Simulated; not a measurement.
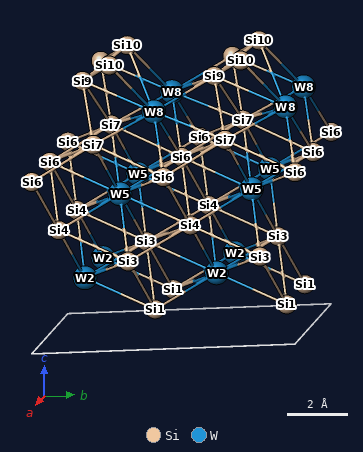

Starting structure of a slab of composition Si$_{7}$W$_{3}$ (cut from the I4/mmm phase). The picture is a ball-and-stick view of the 2 × 2 repeat of the cell, outlined in the plane, without the vacuum, seen slightly off an axis.

Case: Si put at a hollow W-Si site. The slab is the (1 0 1) face of Si2W with Si on it. 4 atoms are held fixed.

The calculation used an electronic-structure code, DFT PBEsol, scalar-relativistic, plane waves, PAW.

Input
```yaml
crystal:
  lattice:
    - [3.2024995622, 0.0, 0.0]
    - [-1.6012497811, 4.2232001613, 0.0]
    - [0.0, 0.0, 26.9092506114]
  atoms:
    - { symbol: Si, position: [0.4301706655, 0.860341331, 0.3158765037] }
    - { symbol: W, position: [0.1437589313, 0.2875178626, 0.3527131646] }
    - { symbol: Si, position: [0.8573471971, 0.7146943943, 0.3895498253] }
    - { symbol: Si, position: [0.5739295968, 0.1478591936, 0.4260013975] }
    - { symbol: W, position: [0.2864726639, 0.5728754132, 0.4627559928] }
    - { symbol: Si, position: [0.0007512532, 0.0014566032, 0.5000789027] }
    - { symbol: Si, position: [0.714878813, 0.4290563263, 0.5379624451] }
    - { symbol: W, position: [0.4249673995, 0.8495558617, 0.5702575827] }
    - { symbol: Si, position: [0.1348209308, 0.2685091698, 0.6061027524] }
    - { symbol: Si, position: [0.7798941652, 0.5590325157, 0.6410349776] }
basis:
  ecutwfc: 420
kpoints:
  mp_grid: { grid: [10, 7, 1] }
hamiltonian:
  xc: pbesol
scf:
  occupations: { method: gaussian, width: 0.1 }
output:
  forces: true
  eigenvalues: true
  write_density: true
  write_potential: true
  elf: true
  volumetric_format: npy
relax:
  adjacent_minimum: "off"
  f_tol: 0.03
  max_steps: 70
  constraints: [{ sites: [0, 1, 2, 3] }]
efield:
  axis: 3
  dipole_correction: true
  ramp_width: 0.04
```

Launched with:
```bash
dft run input.yaml --threads 2 --pin off --max-ram 5120MiB --backend cpu --events-out ev --progress --plain --runs-dir out
```

What does the optimiser find from here?

Answer. The largest move is that of Si10, 0.94 Å at 71° to the normal (+c side). Largest moves by element: Si 0.94 Å, W 0.01 Å. The lattice vectors keep their values. Near-neighbour distances that change, for instance: Si9–Si10 3.140 → 2.421 Å, Si9–Si10 (another image) 2.226 → 2.811 Å, Si7–Si10 2.827 → 3.405 Å, W8–Si9 2.575 → 2.693 Å. Bond angles that change, for instance: Si7–Si9–W8 107.9° → 100.8°, W8–Si9–W8 120.2° → 115.5°, W8–Si9–W8 76.9° → 73.0°. Over 9 accepted moves (10 points after the start) the energy falls by 0.804 eV per cell of the calculation. Largest force component left free by the constraints: 2.2 eV/Å at the start, 0.0033 eV/Å at the end. The line search rejected the trial step at point 6 of the run, counted from 0. Cost: 2.5 min on 2 threads of AMD EPYC 9R45 96-Core Processor (Zen 5), on a shared host, peak memory 0.9 GiB.

The end point in the same view:

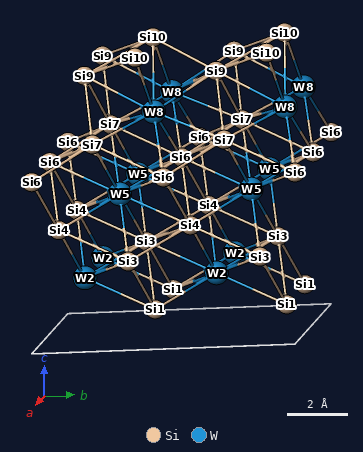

Limits of the set-up: the periodic images lie only 3.2 Å apart, so the values are limited by the cell's size.
